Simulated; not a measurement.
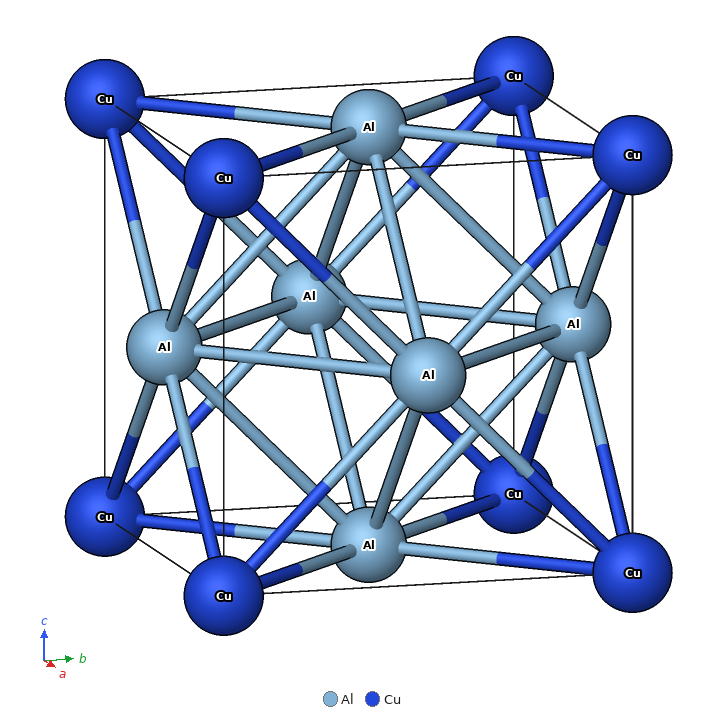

The figure gives a ball-and-stick picture of the atoms, viewed slightly off an axis. Atoms at the boundary of the conventional unit cell (the box) are drawn once for each face, edge or corner they touch. Cell: a = 3.93 Å, b = 3.93 Å, c = 3.93 Å, α = 90.00°, β = 90.00°, γ = 90.00°.

The starting point was a structure listed in the Materials Project. Earlier steps of the study may have refined or changed the cell and positions. It went into a calculation with the program.

Question: What can be read from this drawing?

Answer: Chemical formula Al₃Cu. The structure has Pm-3m (No. 221) symmetry and a primitive cubic lattice. The arrangement is known as Cu₃Au (L1₂) type. Atoms per cell: 4 (3 Al, 1 Cu). The coordination shell of Al holds eight Al and four Cu in a cuboctahedral arrangement (about 2.8 Å to Al, 2.8 Å to Cu). Cu is linked to twelve Al in a cuboctahedral arrangement at about 2.8 Å. The bonds build a three-dimensional framework.

Calculation details: unnamed code, DFT LDA, scalar-relativistic, plane waves, PAW; a basis cut at 420 eV, 12×12×12 k-mesh, Gaussian smearing of 0.1 eV, no spin polarisation.

Question: Classify it as metallic or gapped, with the value.

Answer: No gap: in this calculation bands cross the Fermi level.

Question: How are the electrons shared out in a Bader analysis?

Answer: Al +0.30 e; Cu -0.89 e.

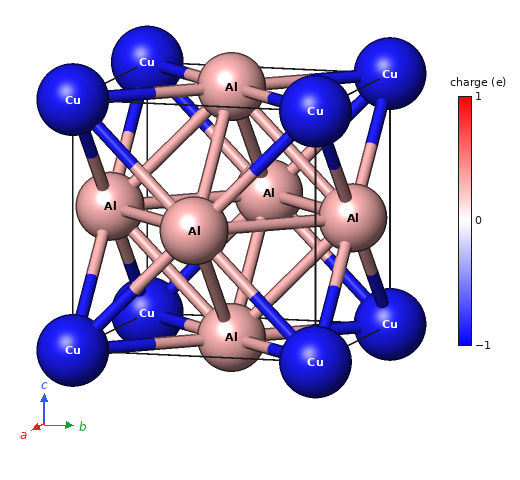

The atoms coloured by those charges. The run's cell of 4 atoms is drawn.

Question: Do the forces and the stress vanish for this geometry?

Answer: No. All forces vanish to within 0.01 eV/Å. The pressure is -5.4 GPa, so the cell would contract.

The LDA single point behind this (4 atoms in its input) took 44 s of wall time on one thread of Arm Neoverse V1, with a peak memory of 0.42 GiB. The command was `dft run input.yaml --threads 1 --pin off --max-ram 2560MiB --backend cpu --events-out ev --progress --plain --runs-dir out`. The host was shared, so the time is rough. The program was a development build.
